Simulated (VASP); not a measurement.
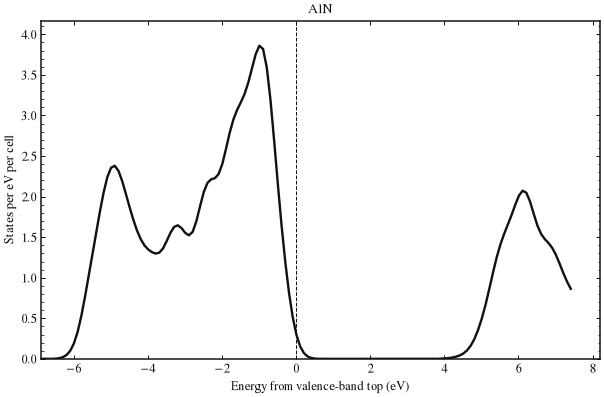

Describe the figure.

Density of states of wurtzite AlN, space group P6_3mc (No. 186), 4 atoms in the cell (a = 3.113 Å, c = 4.982 Å (hexagonal axes)). Method: PBEsol, VASP PAW PBE potentials, release 64 (Al, N), no spin polarisation, no spin-orbit coupling, 12×12×6 k mesh, 520 eV cutoff (VASP). Energies are counted from the top of the valence band. The DOS curve is built from the levels of the k mesh with Gaussians 0.55 eV wide, which also blur the band edges; ripples of that width can come from the mesh.

There is a gap; over the k points computed it is 4.12 eV (direct to within 0.02 eV). Within the window shown, the tallest peak of the filled states lies 1.0 eV under the valence-band top, at about 3.9 states per eV and cell.

The PAW data sets were made with another functional. LDA, GGA and most meta-GGA functionals understate gaps. The cell was relaxed beforehand with PBEsol.

Time and hardware: the PBEsol band structure behind this (4 atoms in its input) took 25 s of wall time on one MPI rank of Intel Xeon 6975P-C (Granite Rapids). Command: `mpirun -np 1 vasp_std > vasp.out`. The host was shared with other jobs.
